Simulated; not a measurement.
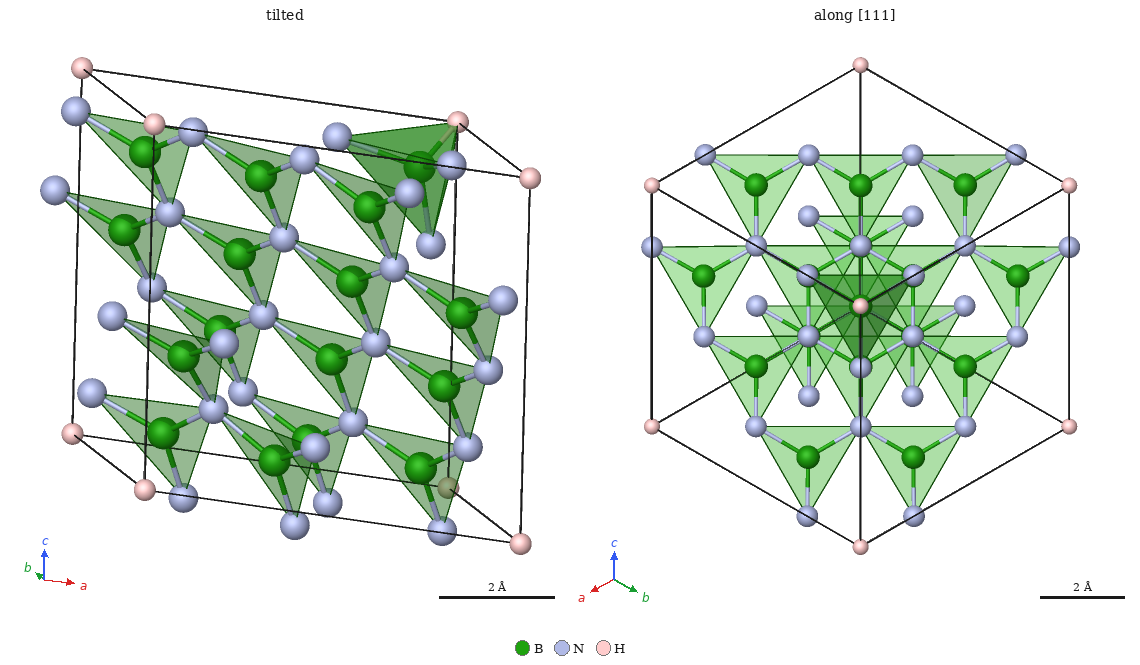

Polyhedral representation of a periodic structure, projected slightly off an axis and along [111]. The edges of the simulation cell are marked. Some neighbours outside the box are added. Cell: a = 6.660 Å, b = 6.660 Å, c = 6.660 Å, α = 97.63°, β = 97.63°, γ = 97.63°.

- Formula: B₁₆HN₁₆.
- One cell contains 16 B, 1 H, 16 N, 33 atoms in all.
- N bonds to three B in a distorted trigonal planar arrangement at about 1.4 to 1.5 Å. Around each H lies one B at about 1.2 Å.
- The contacts within bonding distance build B16HN16 layers parallel to (111).

It goes back to a structure listed in the Materials Project, repeated into a supercell with a point defect put in. The atoms were relaxed in a fixed cell with DFT PBE+D3(BJ), scalar-relativistic, plane waves, PAW.

Run time: the PBE+D3(BJ) relaxation behind this (33 atoms in its input) took 30 s (wall time) on 4 threads of Arm Neoverse V1, with a peak memory of 0.73 GiB. The host was shared, and the program was a development build.
